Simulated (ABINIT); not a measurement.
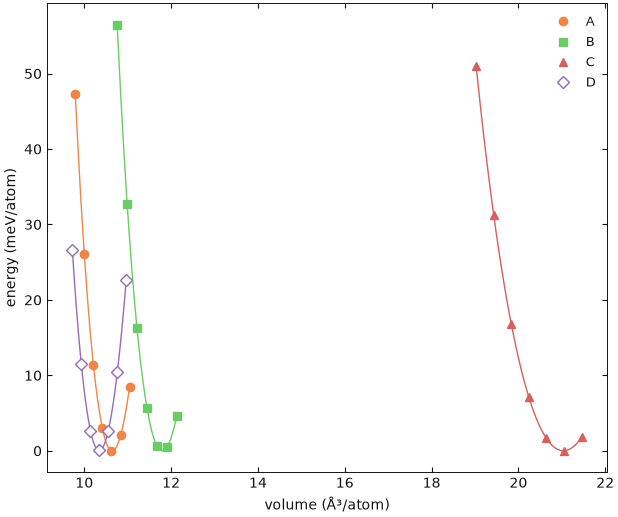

The plot gives the computed energy against volume, with one curve for each compound, for AlN, GaN, GaP and SiC (all in space group F-43m (No. 216)). The labels are replaced by letters.

Method: plane-wave DFT, no spin polarisation; energies at scaled volumes of the given cell, shape and fractions fixed, counted from the fit's minimum, third-order Birch-Murnaghan fit (ABINIT 10.8.3). Level: HCTH407.

```json
{"setting": "occupations", "value": "Fermi–Dirac"}
{"setting": "smearing width", "value": "0.05 eV"}
{"setting": "potentials", "value": "JTH PAW PBE v2.0"}
```

Question: Which letter stands for which compound?

Answer: A: AlN; B: GaN; C: GaP; D: SiC.

Caveats: pressures at fixed basis lie under the slope of the energies; the cutoff is too low for a sound stress, which is left out (AlN, GaN).

Cost: 4 timed runs behind this (HCTH407 equation of state; inputs of 2 atoms) took 65 s to 2.8 min of wall time each, on one thread of Arm Neoverse V1 or Arm Neoverse V2. Launch command: `abinit run.abi > log 2>&1`. The hosts were shared, so the times are rough.
